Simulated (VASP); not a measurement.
Cu₂Te (space group P6/mmm, No. 191). Coordinates: a cell listed in the Materials Project, as set up for an electronic-structure calculation.

```yaml
crystal:
  lattice:
    - [4.30401, 0.00000, 0.00000]
    - [-2.15201, 3.72739, 0.00000]
    - [0.00000, 0.00000, 8.52348]
  atoms:
    - { symbol: Te, position: [0.00000, 0.00000, 0.73381] }
    - { symbol: Te, position: [0.00000, 0.00000, 0.26619] }
    - { symbol: Cu, position: [0.66667, 0.33333, 0.84805] }
    - { symbol: Cu, position: [0.33333, 0.66667, 0.84805] }
    - { symbol: Cu, position: [0.33333, 0.66667, 0.15195] }
    - { symbol: Cu, position: [0.66667, 0.33333, 0.15195] }
```

Describe the stacking along c, with columns A (0, 0), B (1/3, 2/3), C (2/3, 1/3) of the hexagonal mesh.

Cu(B)+Cu(C) – Te(A) – Te(A) – Cu(B)+Cu(C) (four layers in 8.52 Å).

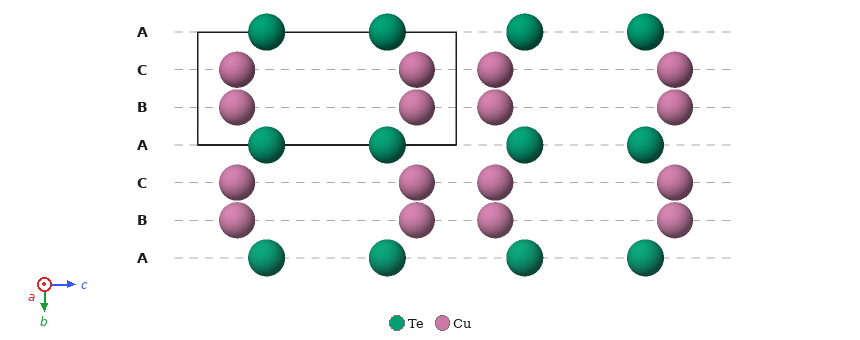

Projection along an edge of the hexagonal mesh, stacking direction c to the right. The dashed lines mark the three columns A (0, 0), B (1/3, 2/3) and C (2/3, 1/3). The sequence starts with the first layer at or above the cell's origin.

Run time: the PBE single point behind this (6 atoms in its input) took 43 s on one MPI rank of Intel Xeon 6975P-C (Granite Rapids). The command was `mpirun -np 1 vasp_std > vasp.out`. The host was shared, so the time is rough.
